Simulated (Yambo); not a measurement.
System: zincblende MgTe, space group F-43m (No. 216), 2 atoms in the primitive cell; cubic a = 6.464 Å. Starting point: PBE, PseudoDojo 0.4 SR PBE stringent, no spin polarisation, no spin-orbit coupling, 4×4×4 k mesh, 1225 eV cutoff, fixed occupations (Yambo). Many-body step: HF with cutoff of exchange and Vxc 90 Ry.

In PBE the smallest gap over these k points is 2.41 eV, with direct gaps of 2.41 eV at Γ, 3.63 eV at L and 4.03 eV at X.

Question: What does HF give?

Answer: Over the k points that were corrected, the smallest gap goes from 2.41 eV in PBE (direct at Γ) to 9.01 eV in HF (direct at Γ), a change of +6.60 eV (+274 %). Counted from the valence top, the lowest empty level moves by +6.60 eV at Γ, +6.50 eV at L and +6.44 eV at X; over the 8 points that were corrected the shifts run from +6.44 to +6.74 eV: a spread of 0.30 eV on a mean of 6.59 eV, so one scissor shift describes this level well. Only two empty levels a point were corrected, so a higher one could drop under them. The top filled level also moves against the valence top, by −0.40 eV at X.

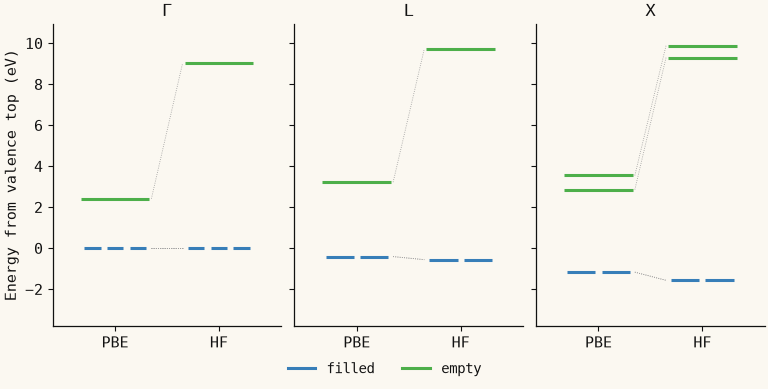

Levels at Γ, L and X in PBE and in HF, each set counted from its own valence top. Only the states that were corrected are drawn, so degenerate partners can be missing.

```
k point  PBE direct gap (eV)  HF direct gap (eV)
      Γ                 2.41                9.01
      L                 3.63               10.29
      X                 4.03               10.86
```

Hartree-Fock has no screening and overstates gaps by far. The k mesh is coarse (spacing up to 0.42 Å⁻¹), so the values aren't converged. Spin-orbit coupling is left out, which matters for Te. The usual form of MgTe is wurtzite or NiAs-type.

Time and hardware: the Yambo run behind this (2 atoms in its input) took 13 s of wall time on one thread of Intel Xeon 6975P-C (Granite Rapids). The host was shared with other jobs. The ground-state run before it isn't counted.
